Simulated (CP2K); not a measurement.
## MoPt: 6 runs along one coordinate

System: MoPt (P-6m2, 2 atoms in the cell).
Method: Kohn-Sham DFT of a periodic cell, PBEsol, GTH-PBE with UZH-TZVP basis, no spin polarisation (CP2K 2026.2).

The 6 runs differ only in the geometry, by an even scaling of the cell at fixed fractional positions. The structure derives from a Materials Project entry.

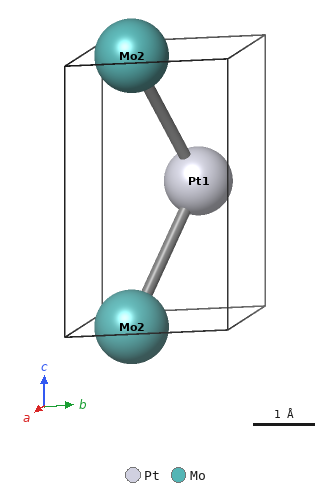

Figure 1. The structure of run 4 (ball-and-stick view of the cell of the calculation, seen slightly off an axis; atoms are numbered from 1 in the order of the input).

### Input of run 4
```
&GLOBAL
  PROJECT mopt_eos
  RUN_TYPE ENERGY_FORCE
  PRINT_LEVEL LOW
&END GLOBAL
&FORCE_EVAL
  METHOD QS
  STRESS_TENSOR ANALYTICAL
  &DFT
    BASIS_SET_FILE_NAME BASIS_MOLOPT_UZH
    POTENTIAL_FILE_NAME POTENTIAL_UZH
    WFN_RESTART_FILE_NAME previous-RESTART.kp
    &MGRID
      CUTOFF 450
      REL_CUTOFF 60
      NGRIDS 4
    &END MGRID
    &QS
      METHOD GPW
      EPS_DEFAULT 1.0E-10
    &END QS
    &KPOINTS
      SCHEME MONKHORST-PACK 11 11 6
      GAMMA_CENTERED T
      SYMMETRY T
      SYMMETRY_BACKEND SPGLIB
    &END KPOINTS
    &SCF
      SCF_GUESS RESTART
      EPS_SCF 1.0E-6
      MAX_SCF 100
      ADDED_MOS 16
      CHOLESKY OFF
      EPS_EIGVAL 1.0E-7
      &DIAGONALIZATION ON
        ALGORITHM STANDARD
      &END DIAGONALIZATION
      &MIXING ON
        METHOD BROYDEN_MIXING
        ALPHA 0.4
        BETA 1.5
        NBUFFER 8
      &END MIXING
      &SMEAR ON
        METHOD FERMI_DIRAC
        ELECTRONIC_TEMPERATURE [K] 580.226
      &END SMEAR
    &END SCF
    &XC
      &XC_FUNCTIONAL
        &GGA_X_PBE_SOL
        &END GGA_X_PBE_SOL
        &GGA_C_PBE_SOL
        &END GGA_C_PBE_SOL
      &END XC_FUNCTIONAL
    &END XC
    &PRINT
      &KPOINTS ON
      &END KPOINTS
      &MULLIKEN ON
      &END MULLIKEN
      &MO ON
        ENERGIES T
        OCCUPATION_NUMBERS T
        &EACH
          QS_SCF 0
        &END EACH
        ADD_LAST NUMERIC
      &END MO
    &END PRINT
  &END DFT
  &SUBSYS
    &CELL
      A 2.8401605351 0.0000000000 0.0000000000
      B -1.4200802675 2.4596511741 0.0000000000
      C 0.0000000000 0.0000000000 4.5570695890
      PERIODIC XYZ
    &END CELL
    &COORD
      SCALED
      Pt  0.3333333333 0.6666666667 0.5000000000
      Mo  0.6666666667 0.3333333333 0.0000000000
    &END COORD
    &KIND Pt
      BASIS_SET TZVP-MOLOPT-PBE-GTH-q18
      POTENTIAL GTH-PBE-q18
    &END KIND
    &KIND Mo
      BASIS_SET TZVP-MOLOPT-PBE-GTH-q14
      POTENTIAL GTH-PBE-q14
    &END KIND
    &PRINT
      &ATOMIC_COORDINATES ON
      &END ATOMIC_COORDINATES
      &CELL ON
      &END CELL
      &SYMMETRY ON
      &END SYMMETRY
    &END PRINT
  &END SUBSYS
  &PRINT
    &FORCES ON
    &END FORCES
    &STRESS_TENSOR ON
    &END STRESS_TENSOR
  &END PRINT
&END FORCE_EVAL
```

Command:
```bash
OMP_NUM_THREADS=1 cp2k.psmp -i mopt_eos.inp -o mopt_eos.out
```

Run 3 differs from it as follows:
```diff
-      A 2.8401605351 0.0000000000 0.0000000000
-      B -1.4200802675 2.4596511741 0.0000000000
-      C 0.0000000000 0.0000000000 4.5570695890
+      A 2.8025380848 0.0000000000 0.0000000000
+      B -1.4012690424 2.4270691765 0.0000000000
+      C 0.0000000000 0.0000000000 4.4967039436
```

### Results, with one run withheld

```tsv
run	volume per atom (Å³)	free energy per atom, from the lowest run given (meV)	pressure (GPa)
1	14.669	10.11	8.65
2	14.981	0.00	1.87
3	15.293	?	?
4	15.917	38.86	−14.20
5	16.230	70.67	−18.38
6	16.542	110.14	−22.07
```

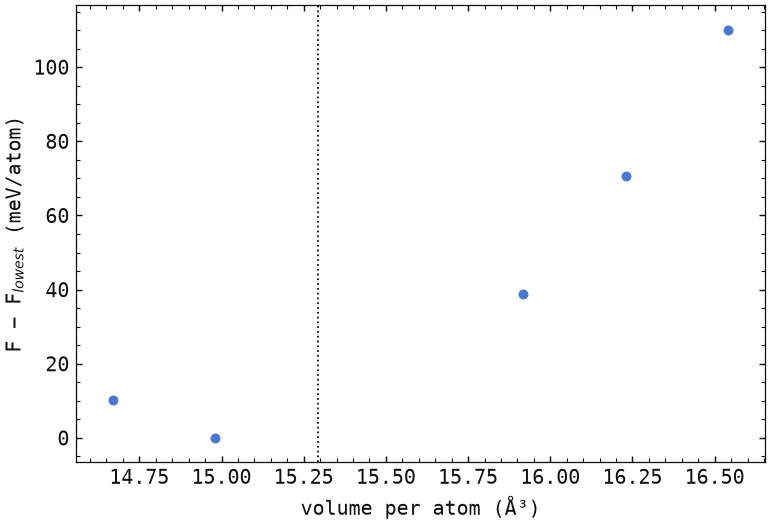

Figure 2. Free energy per atom of the runs given; the dotted line marks run 3.

What should run 3 give?

A cubic polynomial in V^(−2/3) (the Birch–Murnaghan form), fitted to the 5 runs given, misses them by at most 0.03 meV per atom. With x = V^(−2/3) − 0.15990 Å⁻², it reads F = 17.823 − 9175.5 x + 1.1346e+06 x² + 3.1166e+06 x³ (meV per atom). At run 3 it gives 2.35 meV per atom, and the run itself gives 2.33. The slope of the fit gives a pressure −dF/dV of −4.15 GPa there, and the run prints −4.14 GPa. The fit has its minimum at 15.074 Å³ per atom, where V d²F/dV² gives 297 GPa. Cell shape and fractional positions are held, so this is the stiffness under even scaling; the relaxed bulk modulus wasn't computed.

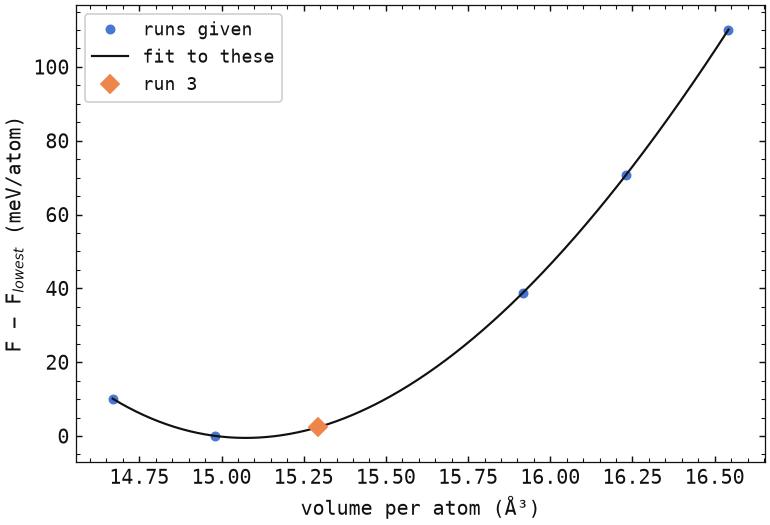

Figure 3. The fit and the withheld run.

### Some lines of the output (run 3)
```
[...]
 CELL| Volume [angstrom^3]:                                            30.586372
 CELL_REF| Volume [angstrom^3]:                                        30.586372
                        Smear method:                                FERMI_DIRAC
  Step     Update method      Time    Convergence         Total energy    Change
  Fermi energy:                                                 0.62220189393207
  Total energy:                                              -187.84919808552328
  Total energy (extrapolated to T->0):                       -187.84899711561889
 MO| E(Fermi):            0.622202 a.u.         16.930975 eV
```

Notes: Spin–orbit coupling is left out, which matters for Pt.

Cost: 6 timed runs behind this (PBEsol single point; inputs of 2 atoms) needed 84 s to 2.3 min of wall time each (median 1.9 min), on one thread of Arm Neoverse V2. The hosts were shared with other jobs.
